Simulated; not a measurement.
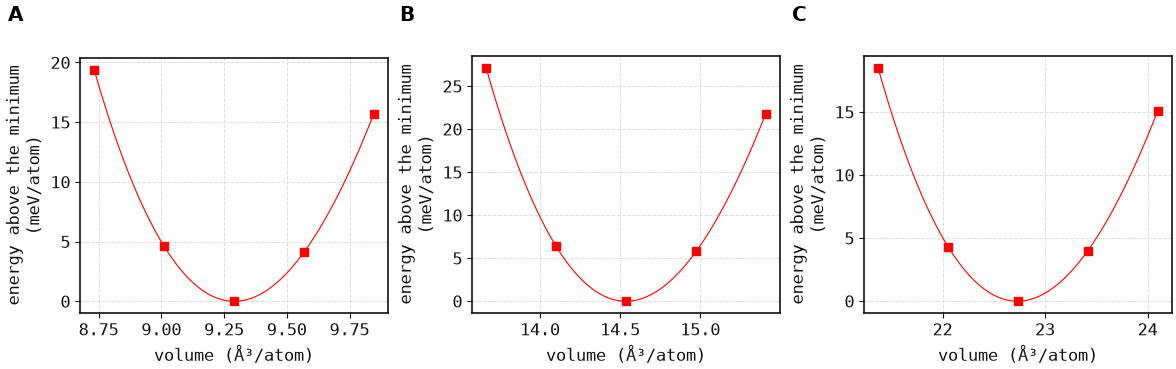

Each panel shows the energy above the minimum against volume for one of these solids: In₃GaN₄, P3m1 (No. 156); MgO, Fm-3m (No. 225); ZnSe, F-43m (No. 216).

Method: third-order Birch-Murnaghan fit to density functional energies at scaled volumes of the given relaxed cell, shape and atoms relaxed at each volume (as far as symmetry leaves them free); energies count from the fitted minimum; plane waves with PAW datasets, Γ-centred k mesh. Level: r2SCAN, no spin polarisation.

Q: Which panel belongs to which solid?

A: A is MgO (energy above the minimum from 0.0 meV/atom to 19.4 meV/atom, V0 9.291 Å³/atom, B0 167 GPa); B is In₃GaN₄ (energy above the minimum from 0.0 meV/atom to 27.1 meV/atom, V0 14.54 Å³/atom, B0 149 GPa); C is ZnSe (energy above the minimum from 0.0 meV/atom to 18.5 meV/atom, V0 22.73 Å³/atom, B0 65.3 GPa).

For In₃GaN₄, limits of the calculation: a crossing between the sampled k points may be missed.

Timing: 15 of the runs behind this (inputs of 2 to 8 atoms) needed 2.1 s to 3.4 min of wall time each (median 7.3 s), on 1 to 2 threads of various Arm Neoverse and Intel Xeon processors. The hosts were shared with other jobs. The program was a development build.
